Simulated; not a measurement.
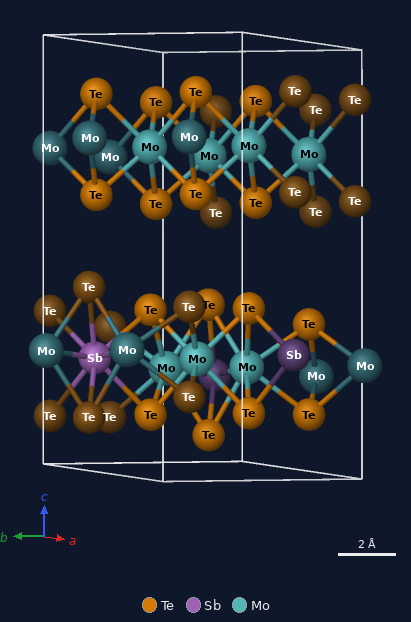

Figure 1. The structure (ball-and-stick view of the cell of the calculation, seen at an oblique angle; neighbours outside the cell are drawn fainter). An atom can appear more than once, as a periodic image.

# SbMo₇Te₁₆ (charge −1): single-point calculation (part 1 of 2)

System: SbMo₇Te₁₆ (defect cell, 24 atoms in the cell, total charge −1).
Method: DFT, PBE, plane waves, PAW, no spin polarisation.

The structure derives from a Materials Project entry. Some settings of this run were made unusual or wrong on purpose.

## Input
```yaml
crystal:
  lattice:
    - [-3.5566633055, -6.1603215506, 0.0]
    - [7.113326611, 1.0e-10, 0.0]
    - [0.0, 0.0, 15.3316115674]
  atoms:
    - { symbol: Te, position: [0.1643813859, 0.8324246422, 0.6328648575] }
    - { symbol: Te, position: [0.1650602914, 0.3327594755, 0.6320111679] }
    - { symbol: Te, position: [0.6645545058, 0.8330807072, 0.6322619959] }
    - { symbol: Te, position: [0.6645473692, 0.3319559372, 0.6322530234] }
    - { symbol: Te, position: [0.3546343184, 0.1800829737, 0.1277478313] }
    - { symbol: Te, position: [0.3545480639, 0.6746523475, 0.1275365044] }
    - { symbol: Te, position: [0.8425816362, 0.1714546386, 0.1448663279] }
    - { symbol: Te, position: [0.7975777874, 0.6489625977, 0.0979054048] }
    - { symbol: Te, position: [0.3545690981, 0.1802736536, 0.3722133174] }
    - { symbol: Te, position: [0.3546538408, 0.6748975209, 0.3720740477] }
    - { symbol: Te, position: [0.8426304979, 0.1714480418, 0.3548991781] }
    - { symbol: Te, position: [0.7973626496, 0.6488150194, 0.4019297565] }
    - { symbol: Te, position: [0.164463702, 0.832463029, 0.8683497953] }
    - { symbol: Te, position: [0.1650398987, 0.3327567026, 0.869192216] }
    - { symbol: Te, position: [0.6645071799, 0.833141353, 0.8689653063] }
    - { symbol: Te, position: [0.6644998692, 0.3318459309, 0.868966534] }
    - { symbol: Sb, position: [0.0847209616, 0.7924871482, 0.2499570377] }
    - { symbol: Mo, position: [0.2103523097, 0.3553824599, 0.2498685089] }
    - { symbol: Mo, position: [0.680317387, 0.7937066421, 0.2498714057] }
    - { symbol: Mo, position: [0.6803691159, 0.3869574638, 0.2499024695] }
    - { symbol: Mo, position: [0.3319305963, 0.1667847462, 0.750588751] }
    - { symbol: Mo, position: [0.3319196654, 0.6656038451, 0.7505912204] }
    - { symbol: Mo, position: [0.8317921747, 0.1661451593, 0.7505798793] }
    - { symbol: Mo, position: [0.8294653403, 0.6649707848, 0.7506305094] }
  host:
    lattice:
      - [3.5566633055, 0.0, 0.0]
      - [-1.7783316528, 3.0801607753, 0.0]
      - [0.0, 0.0, 15.3316115674]
    atoms:
      - { symbol: Te, position: [0.3333333333, 0.6666666667, 0.6320701791] }
      - { symbol: Te, position: [0.6666666667, 0.3333333333, 0.1320701791] }
      - { symbol: Te, position: [0.6666666667, 0.3333333333, 0.3679298209] }
      - { symbol: Te, position: [0.3333333333, 0.6666666667, 0.8679298209] }
      - { symbol: Mo, position: [0.3333333333, 0.6666666667, 0.25] }
      - { symbol: Mo, position: [0.6666666667, 0.3333333333, 0.75] }
total_charge: -1
basis:
  ecutwfc: 420
  xc_grid: 2
kpoints:
  mp_grid: { grid: [2, 2, 2], shift: [0.0, 0.0, 0.0] }
hamiltonian:
  xc: pbe
scf:
  occupations: { method: fermi_dirac, width: 2.0 }
  max_iter: 75
output:
  forces: true
  eigenvalues: true
```

Machine: 4 threads of Arm Neoverse V2, 24 GiB of memory available, shared host.

Command:
```bash
dft run input.yaml --threads 4 --pin off --max-ram 10240MiB --backend cpu --events-out ev --progress --plain --runs-dir out
```

## Log
```
band count auto-derived: 548 (N_el = 370.0; filled up to band 185; 222 by the electrons, moments and atoms)
Engine: dft, aarch64-unknown-linux-gnu
Pseudopotentials: kind: paw
Pseudopotential: Te, paw, valence charge 16, recommended cutoff 420 eV (normal), Te.paw
Pseudopotential: Sb, paw, valence charge 15, recommended cutoff 420 eV (normal), Sb.paw
Pseudopotential: Mo, paw, valence charge 14, recommended cutoff 420 eV (normal), Mo.paw
Functional definition: PBE
  parameter kappa = 0.804
  parameter beta = 0.06672455060314922
  exchange = pbe_x(kappa = kappa, mu = beta*pi^2/3)
  correlation = pbe_c(beta = beta)
Crystal: 24 atoms, lattice volume = 671.837 Å³
Basis set: ecut = 420 eV, 13065 PW (Γ), exchange–correlation on 96×96×216 points (8 copies of the dense FFT grid, shifted against one another)
Bands: 548, of which v1, the nominal top of the filled ones, is band 185 counted from 1 (184 counted from 0)
Symmetry: 1 space group operations
Space group: P1 (ITA 1), of the structure as read, at distance tolerance 8.8e-5 Å
k-points: 8
Non-local potential: Te, projectors of the file, l = 0: 2, l = 1: 2, l = 2: 2, l = 3: 2
Non-local potential: Sb, projectors of the file, l = 0: 2, l = 1: 2, l = 2: 2, l = 3: 2
Non-local potential: Mo, projectors of the file, l = 0: 3, l = 1: 2, l = 2: 2, l = 3: 1
PAW form: soft (Blöchl's): semilocal exchange-correlation on the pseudo side does not see the compensation charge
PAW one-centre angular grid: Te, 590 points (default); XC on 64 Gauss nodes
PAW one-centre angular grid: Sb, 590 points (default); XC on 64 Gauss nodes
PAW one-centre angular grid: Mo, 590 points (default); XC on 64 Gauss nodes
Initial density: superposition of atomic densities (neutral atoms scaled as one to the charged cell's electrons: chi_scale 0, normalization atom), corrected by the library's trained network
Initial wavefunctions: pseudopotential atomic-orbital guess
Functional: x = pbe(κ = 0.804, μ = 0.2195149727645171), c = pbe(β = 0.06672455060314922)
SCF iter   1: F=—  HF=-152956.220322 eV  |F-HF|=—  |Δ(HF+E_count)|=         —  Δρ=2.09e-2  dr2=6.62e0  ethr=1.77e-3  ⟨swp⟩=10.2  Hψ=27539  notcnv=0
preconditioner: auto → LDOS  [metal: Δε(μ)=0.148 eV  Ē_g=22.159 eV  σ=2.000 eV  W_gap=0.02  n_scr=174 (ndim 8)  ℏωp=17.2 eV  f_vac=0.089  D(μ)=16.52/eV (n_scr^D=112)  β→1.0]
SCF iter   2: F=—  HF=-152955.050149 eV  |F-HF|=—  |Δ(HF+E_count)|=    1.17e0  Δρ=9.76e-3  dr2=7.58e-1  ethr=1.77e-3  ⟨swp⟩=2.0  Hψ=5139  notcnv=0
SCF iter   3: F=—  HF=-152954.967129 eV  |F-HF|=—  |Δ(HF+E_count)|=   8.30e-2  Δρ=4.39e-3  dr2=2.52e-1  ethr=2.05e-4  ⟨swp⟩=2.0  Hψ=5980  notcnv=0
SCF iter   4: F=—  HF=-152954.903802 eV  |F-HF|=—  |Δ(HF+E_count)|=   6.33e-2  Δρ=1.34e-3  dr2=2.01e-2  ethr=6.81e-5  ⟨swp⟩=2.0  Hψ=4716  notcnv=0
SCF iter   5: F=—  HF=-152954.898996 eV  |F-HF|=—  |Δ(HF+E_count)|=   4.81e-3  Δρ=2.41e-4  dr2=7.96e-4  ethr=5.42e-6  ⟨swp⟩=2.2  Hψ=5220  notcnv=0
SCF iter   6: F=—  HF=-152954.898944 eV  |F-HF|=—  |Δ(HF+E_count)|=   5.20e-5  Δρ=8.28e-5  dr2=7.11e-5  ethr=2.15e-7  ⟨swp⟩=2.0  Hψ=7307  notcnv=0
SCF iter   7: F=—  HF=-152954.899490 eV  |F-HF|=—  |Δ(HF+E_count)|=   5.46e-4  Δρ=1.58e-5  dr2=1.52e-6  ethr=1.92e-8  ⟨swp⟩=2.1  Hψ=7578  notcnv=0
SCF iter   8: F=—  HF=-152954.899491 eV  |F-HF|=—  |Δ(HF+E_count)|=   1.22e-6  Δρ=4.95e-6  dr2=2.32e-7  ethr=4.10e-10  ⟨swp⟩=2.8  Hψ=7575  notcnv=0
SCF iter   9: F=-152954.899491 eV  HF=-152954.899491 eV  |F-HF|=4.28e-9  |Δ(HF+E_count)|=   6.49e-9  Δρ=1.30e-6  dr2=1.55e-8  ethr=2.70e-11  ⟨swp⟩=12.2  Hψ=20184  notcnv=0
SCF 1 converged in 9 iterations: F = -152954.899491 eV  dr2 = 1.55e-8
  greatest PAW one-centre occupation: 0.998 electrons in one spin orbital (limit 2), on the Mo atom at site 17 (counted from 0), in its partial waves of l = 0
SCF converged after 9 iterations
Free energy (F): -152954.899491 eV
Harris-Foulkes:  -152954.899491 eV  (|F-HF|=4.28e-9)
Internal energy: -152745.035682 eV  (E = F + TS)
E sigma→0 (E₀):  -152849.967586 eV
Entropy (-TS):   -209.863810 eV (-8744.325 meV/atom)
Fermi energy:    11.203949 eV
--- Per-component energies (eV) ---
  E_band       = -5082.248592
  E_kinetic    = 6308.484485
  E_local      = -35990.126289  (includes V_loc(G=0)·N_el)
  E_nonlocal   = -3557.440713
  E_hartree    = 19566.867434
  E_xc         = -3416.273632
  E_vxc        = -3371.937883  (∫ρ·V_xc dr)
  E_paw        = -101601.750259  (= ΣΔE_a)
  E_vpaw       = -7604.971541  (= ΣTr[D̂ρ^β])
  E_aug_tail   = -0.002772  (compensation charges beyond the density's cutoff)
  E_ewald      = -34054.793937
  E_smearing   = -209.863810  (= −TS)
  E_closure    = 0.000000  (closes the sum)
  E_deformation_potential = -16.247110  (in the stress; not in F)
  Σ components = -152954.899491   (vs F -152954.899491, Δ=0.00e0)
--- Forces (eV/Å), atoms counted from 1 ---
  atom   1  Te    -0.00016103     0.00212046    -3.10274277
  atom   2  Te     0.00022202     0.01814549    -3.12359030
  atom   3  Te     0.02516190    -0.00703379    -3.09957260
  atom   4  Te    -0.02522090    -0.00745943    -3.09904817
  atom   5  Te    -0.92205736     0.46554408    -2.63256598
  atom   6  Te     0.92033971     0.46331212    -2.62226068
  atom   7  Te    -0.00055183     0.13366316    -2.51453139
  atom   8  Te    -0.00121541    -0.44913880    -3.04738537
  atom   9  Te    -0.91902734     0.46471143     2.62551876
  atom  10  Te     0.91908791     0.46539697     2.63465909
  atom  11  Te     0.00038287     0.13388310     2.51636843
  atom  12  Te     0.00202817    -0.44960746     3.05514040
  atom  13  Te     0.00035270     0.00243343     3.09788954
  atom  14  Te    -0.00049936     0.01837149     3.11764172
  atom  15  Te     0.02555096    -0.00782806     3.09134947
  atom  16  Te    -0.02549256    -0.00775449     3.09176909
  atom  17  Sb     0.00081324    -1.29251057    -0.00162581
  atom  18  Mo     0.00122744     0.10860262     0.00325335
  atom  19  Mo     0.51683540    -0.02574657    -0.00280085
  atom  20  Mo    -0.51775504    -0.02578217     0.00489574
  atom  21  Mo     0.03288064     0.01595386     0.00200442
  atom  22  Mo    -0.03288391     0.01564696     0.00141529
  atom  23  Mo     0.00024787    -0.04136559     0.00272586
  atom  24  Mo    -0.00026643     0.00644010     0.00149459
  max |Σ_I F_I| component: 1.84e-6 eV/Å
--- Band table (eV; the first three rows and the last of 8) ---
```

The run behind this (24 atoms in its input) took 81 s of wall time on 4 threads of Arm Neoverse V2. The machine was shared, so the time is rough. The program was a development build.
